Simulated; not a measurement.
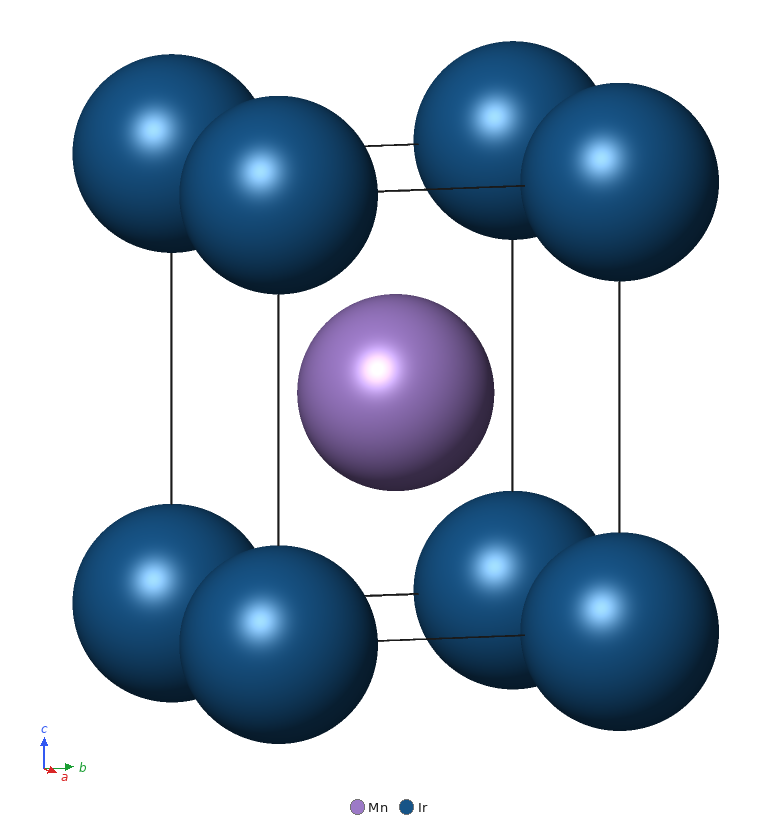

The crystal in a spheres-only representation, seen slightly off an axis. One conventional unit cell is outlined, and atoms on its boundary appear in each equivalent place.

### Read off the composition.

MnIr. The cell holds 1 Mn, 1 Ir, counting shared atoms by their share.

### Give the crystal system and centring.

Primitive tetragonal.

### Name the space group.

P4/mmm (No. 123), with Mn on 1d and Ir on 1a.

### Which textbook structure type do you recognise?

CuAu (L1₀) type.

Its origin is a structure as deposited in the Crystallography Open Database. Relaxation method: DFT PBE, scalar-relativistic, plane waves, PAW.

Run time: a run of the PBE cell relaxation behind this (2 atoms in its input) took 7.9 min of wall time on one thread of AMD EPYC (Zen 3), with a peak memory of 0.61 GiB. The host was shared with other jobs. The program was a development build.
